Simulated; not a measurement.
Cell and atoms:

```xyz
2
Lattice="3.2696 0.0000 0.0000 0.0000 3.2696 0.0000 0.0000 0.0000 3.2696" Properties=species:S:1:pos:R:3 pbc="T T T"
W     0.0000    0.0000    0.0000
W     1.6348    1.6348    1.6348
```

Q: Summarise the structure in words.

A: The element is tungsten. The space group is Im-3m (No. 229); the lattice is body-centred cubic. Its structure type: body-centred cubic (W type). The cell holds two atoms. The coordination shell of W holds eight W in a cubic arrangement at 2.83 Å. Some metal-metal contacts may not be counted. The bonds build a three-dimensional framework.

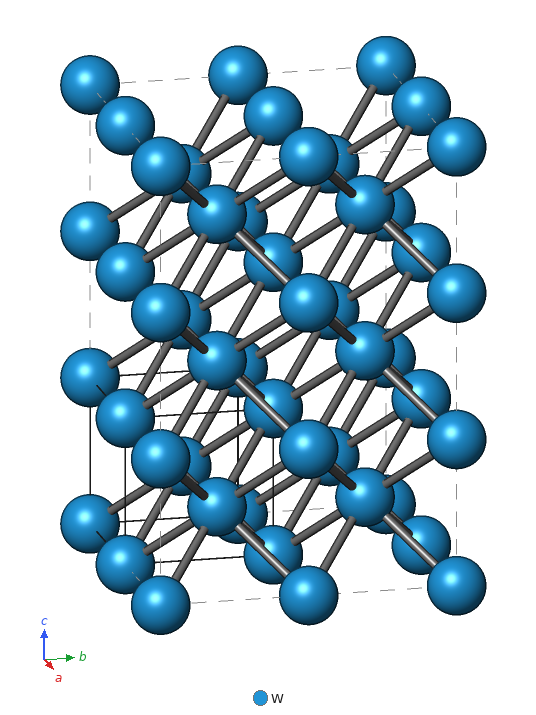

Ball-and-stick drawing of the structure, looking slightly off an axis. A 2×2×3 array of cells is drawn; the conventional unit cell has the solid edges.

Source of the structure: a measured structure from the Crystallography Open Database. The cell was then strained or its atoms displaced on purpose. The program was used for an electronic-structure calculation on it.

At this level of theory the cell isn't at rest (stretched, at -20 GPa), so its distances can differ from those at equilibrium, the more so the softer the solid.

Cost: the PBE single point behind this took 1.6 s (wall time) on one thread (processor not recorded). The program was a development build.
